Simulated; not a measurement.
# Single-point calculation, with input and output: Ba₂CuTeO₆ (part 2 of 2)

Ba₂CuTeO₆ (I4/m, 10 atoms in the cell); DFT PBE+U, scalar-relativistic, plane waves, PAW, Ueff = 4 eV on Cu d, spin-polarised; cutoff 420 eV, 4×4×4 k-mesh, Gaussian smearing of 0.05 eV, collinear spins. The structure derives from an entry of the Crystallography Open Database.

### Output, continued
```
--- Forces (eV/Å), atoms counted from 1 ---
  atom   1  Ba     0.00000000     0.00000000     0.00000000
  atom   2  Ba    -0.00000000     0.00000000     0.00000000
  atom   3  Cu    -0.00000000     0.00000000    -0.00000000
  atom   4  Te    -0.00000000     0.00000000     0.00000000
  atom   5  O     -0.23987378    -0.29126921     0.00000000
  atom   6  O      0.29126921    -0.23987378    -0.00000000
  atom   7  O      0.23987378     0.29126921     0.00000000
  atom   8  O     -0.29126921     0.23987378     0.00000000
  atom   9  O      0.00000000     0.00000000    -0.73371919
  atom  10  O      0.00000000     0.00000000     0.73371919
  max |Σ_I F_I| component: 5.55e-17 eV/Å
--- Stress (GPa, compression-positive) ---
        6.100135       0.000037       0.000000
       -0.000037       6.100135       0.000000
        0.000000       0.000000       6.988238
  P = ⅓ Tr σ = 6.3962 GPa (63.962 kbar)
--- Band table (eV; the first three rows and the last of 28) ---
  k-point 0 ↑: bands = ["-101.9864", "-59.7675", "-59.7675", "-58.4794", "-27.4200", "-27.3974", "-27.3217", "-27.2797", "-27.2797", "-14.5791", "-14.3291", "-8.9713", "-7.1175", "-6.8345", "-6.8345", "-5.9745", "-5.8911", "-0.4235", "-0.4235", "-0.0953", "0.1170", "0.2821", "0.2821", "0.3565", "4.5819", "4.9537", "4.9537", "5.2914", "5.7576", "6.0816", "6.2969", "6.2969", "8.5832", "8.6356", "8.6356", "8.9296", "8.9296", "8.9984", "9.3159", "9.4753", "9.5575", "9.5575", "10.0312", "10.0312", "10.0823", "10.3289", "12.0278", "14.9376", "15.6688", "15.8884", "15.9159", "15.9159", "17.7828", "17.7828", "18.0379", "18.2770"]
  k-point 1 ↑: bands = ["-101.9864", "-59.7675", "-59.7675", "-58.4794", "-27.4200", "-27.3974", "-27.3217", "-27.2798", "-27.2797", "-14.5134", "-14.3664", "-9.0205", "-7.1850", "-6.9334", "-6.8940", "-6.0467", "-5.9193", "-0.1573", "0.0610", "0.1125", "0.1482", "0.2415", "0.4096", "1.0089", "3.7449", "4.9085", "5.1854", "5.4548", "5.7372", "6.1671", "6.2881", "6.7224", "8.0383", "8.0548", "8.1576", "8.3732", "8.6859", "8.7854", "8.8193", "8.9468", "9.3960", "9.4204", "9.6116", "9.6519", "9.8673", "10.0008", "13.5022", "15.9223", "16.4939", "16.7902", "16.8214", "17.0084", "17.8075", "18.3204", "18.5854", "18.6897"]
  k-point 2 ↑: bands = ["-101.9864", "-59.7675", "-59.7675", "-58.4794", "-27.4200", "-27.3974", "-27.3217", "-27.2798", "-27.2797", "-14.4450", "-14.4029", "-9.1045", "-7.2497", "-6.9564", "-6.8017", "-6.3735", "-5.8908", "0.0973", "0.1636", "0.3320", "0.3398", "0.5482", "0.6479", "1.2696", "4.8348", "5.0781", "5.0792", "5.3833", "5.7003", "5.7153", "5.8835", "6.2459", "7.2007", "7.5157", "7.8022", "8.0474", "8.2762", "8.3717", "8.6352", "8.6891", "8.9757", "9.1034", "9.5909", "9.6326", "9.6993", "9.9704", "15.1042", "17.1587", "17.2704", "17.5903", "17.9494", "18.0657", "18.3558", "18.3765", "19.0246", "19.1968"]
  k-point 13 ↓: bands = ["-101.1154", "-58.6618", "-58.6618", "-58.1622", "-27.4017", "-27.3902", "-27.3125", "-27.2757", "-27.2757", "-14.5028", "-14.3594", "-9.0867", "-6.9612", "-6.8275", "-6.8275", "-6.2082", "-5.6845", "-0.0003", "-0.0003", "0.4149", "0.4397", "0.4397", "0.5363", "1.1575", "4.8254", "4.8254", "5.4892", "5.5347", "6.4789", "6.4789", "6.6629", "7.1179", "7.6309", "7.8480", "7.9676", "8.0488", "8.0488", "8.5509", "9.1401", "9.1401", "9.2790", "9.2790", "9.7414", "9.7414", "10.4335", "11.9782", "14.5533", "16.4641", "17.3678", "17.7171", "18.1943", "18.1943", "18.5695", "18.8867", "19.1645", "19.1645"]
Occupation matrices written to [file]
--- Löwdin populations: 10 sites ---
  site symbol       q [e]    m [muB]
     0     Ba      8.2602    -0.0007
     1     Ba      8.2602    -0.0007
     2     Cu     17.8235     0.6029
     3     Te     13.3766     0.0067
     4      O      7.0449     0.0732
     5      O      7.0449     0.0732
     6      O      7.0449     0.0732
     7      O      7.0449     0.0732
     8      O      7.0496     0.0447
     9      O      7.0496     0.0447
  spilling = 0.010995 (of n_electrons = 91.000000)
--- Occupation matrices: 1 shell (run DFT+U table (all-electron-ortho-atomic); ε = 4.58e-3) ---
  Cu2 d_3D: site group C4h (4/m)
  Cu2 d_3D up     Tr n = 4.9639  λ = 0.985 0.986 0.997 0.998 0.998  [2× z2 0.50 Ag(0.50) | 3× xz 0.33 Eg(0.67)]
  Cu2 d_3D dn     Tr n = 4.3519  λ = 0.380 0.979 0.997 0.998 0.998  [xy 1.00 Bg(1.00) | z2 1.00 Ag(1.00) | 3× xz 0.33 Eg(0.67)]
  Tr n, λ and their labels are of the run-group-symmetrised matrices; stabiliser: 8 of 16 elements of G0×{1,Θ} (closed), max defect 2.3e-15 at τ = 9.7e-4
```

### File populations.tsv
```
# site	symbol	l	j	q_up	q_dn
# orbitals = lowdin
# n_electrons = 91.000000
# spilling = 0.010995
# projection_atom_Ba: [Kr 4d10] 5s2 5p6 6s2
# projection_atom_Cu: [Ne] 3s2 3p6 3d10 4s1
# projection_atom_Te: [Kr] 4d10 5s2 5p4
# projection_atom_O: [He] 2s2 2p4
0	Ba	0_5S	-	0.974494	0.974494
0	Ba	0_6S	-	0.171305	0.172194
0	Ba	1_5P	-	2.983930	2.983736
1	Ba	0_5S	-	0.974494	0.974494
1	Ba	0_6S	-	0.171305	0.172194
1	Ba	1_5P	-	2.983930	2.983736
2	Cu	0_3S	-	0.998136	0.998162
2	Cu	0_4S	-	0.250673	0.254934
2	Cu	1_3P	-	2.998891	2.998925
2	Cu	2_3D	-	4.965497	4.358286
3	Te	0_5S	-	0.589951	0.588255
3	Te	1_5P	-	1.102876	1.098791
3	Te	2_4D	-	4.998847	4.997880
4	O	0_2S	-	0.915061	0.904953
4	O	1_2P	-	2.644021	2.580900
5	O	0_2S	-	0.915061	0.904953
5	O	1_2P	-	2.644021	2.580900
6	O	0_2S	-	0.915061	0.904953
6	O	1_2P	-	2.644021	2.580900
7	O	0_2S	-	0.915061	0.904953
7	O	1_2P	-	2.644021	2.580900
8	O	0_2S	-	0.919658	0.919739
8	O	1_2P	-	2.627521	2.582728
9	O	0_2S	-	0.919658	0.919739
9	O	1_2P	-	2.627521	2.582728
```

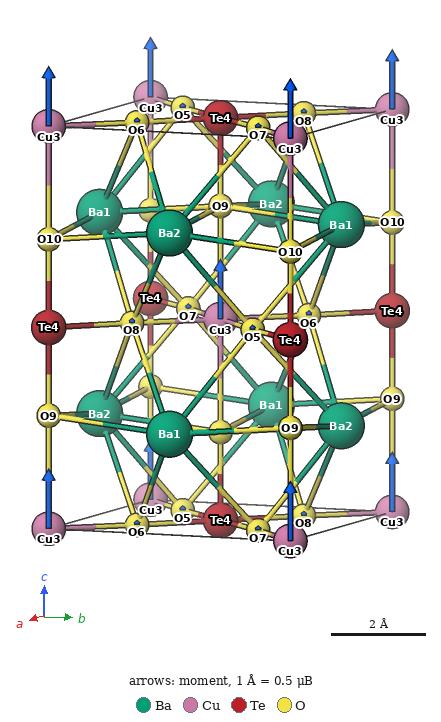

**Figure 1.** Magnetic moments of the sites as blue arrows (ball-and-stick view of the cell 2 times as large as that of the calculation, set on its symmetry axes, seen slightly off an axis; atoms are numbered from 1 in the order of the input); small moments hardly show. The run is collinear, so the axis drawn is arbitrary. Site moments: Cu3 (0.65 μB); O5, O6, O7, O8 (0.06 μB). They are counted near the atoms and needn't add up to the moment of the cell.

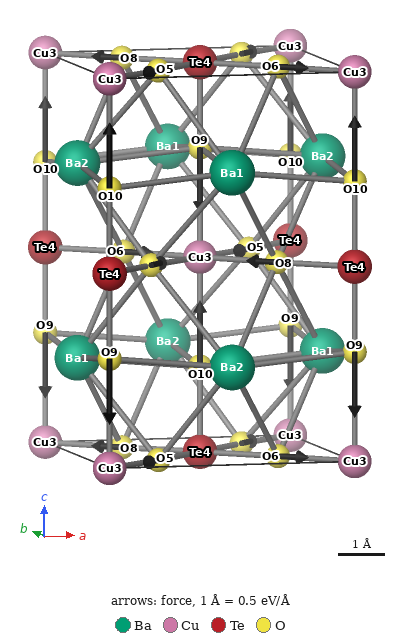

**Figure 2.** Forces on the atoms as black arrows (ball-and-stick view of the cell 2 times as large as that of the calculation, set on its symmetry axes, seen slightly off an axis; atoms are numbered from 1 in the order of the input). The largest act on O9, O10 (0.73 eV/Å); O5, O6, O7, O8 (0.38 eV/Å). The geometry is not a stationary point of this energy.

This output came from the following input.

### Input file
```yaml
crystal:
  lattice:
    - [-2.79515, 2.79515, 4.3213]
    - [2.79515, -2.79515, 4.3213]
    - [2.79515, 2.79515, -4.3213]
  atoms:
    - { symbol: Ba, position: [0.75, 0.25, 0.5] }
    - { symbol: Ba, position: [0.25, 0.75, 0.5] }
    - { symbol: Cu, position: [0.0, 0.0, 0.0], spin: 1.0 }
    - { symbol: Te, position: [0.5, 0.5, 0.0] }
    - { symbol: O, position: [0.244, 0.263, 0.507] }
    - { symbol: O, position: [0.263, 0.756, 0.019] }
    - { symbol: O, position: [0.756, 0.737, 0.493] }
    - { symbol: O, position: [0.737, 0.244, 0.981] }
    - { symbol: O, position: [0.281, 0.281, 0.0] }
    - { symbol: O, position: [0.719, 0.719, 0.0] }
basis:
  ecutwfc: 420
  ecutrho_ratio: 4
kpoints:
  mp_grid: { grid: [4, 4, 4] }
hamiltonian:
  xc: pbe
  hubbard: { sites: [{ species: Cu, l: d, u_eff: 4.0 }] }
scf:
  occupations: { method: gaussian, width: 0.05 }
output:
  forces: true
  stress: true
  eigenvalues: true
  populations: true
  hubbard: { sites: [{ species: Cu, l: d }] }
magnetization:
  spin_polarized: true
```

Launched with:
```bash
dft run input.yaml --threads 8 --pin off --max-ram 22528MiB --backend cpu --events-out ev --progress --plain --runs-dir out
```

### Summary

| quantity | value |
| --- | --- |
| outcome | converged |
| space group (tolerance 0.01 Å) | I4/m (87) |
| electrons treated | 91 |
| free energy | −28910.5331 eV |
| Fermi energy | 10.573 eV |
| gap on the k-point mesh | 0.28 eV |
| net moment of the cell | 1.00 μB |
| integrated absolute moment | 1.05 μB |
| pressure | 6.40 GPa |
| largest force (length of the vector) | 0.734 eV/Å |
| hardware | 8 threads of AMD EPYC (Zen 3), 192 GiB of memory available, shared host |
| wall time | 5.7 s (CPU time 38 s) |
| peak memory | 0.94 GiB |

The cell is under a pressure of 6.4 GPa at this level, so it is not at its volume of zero pressure.
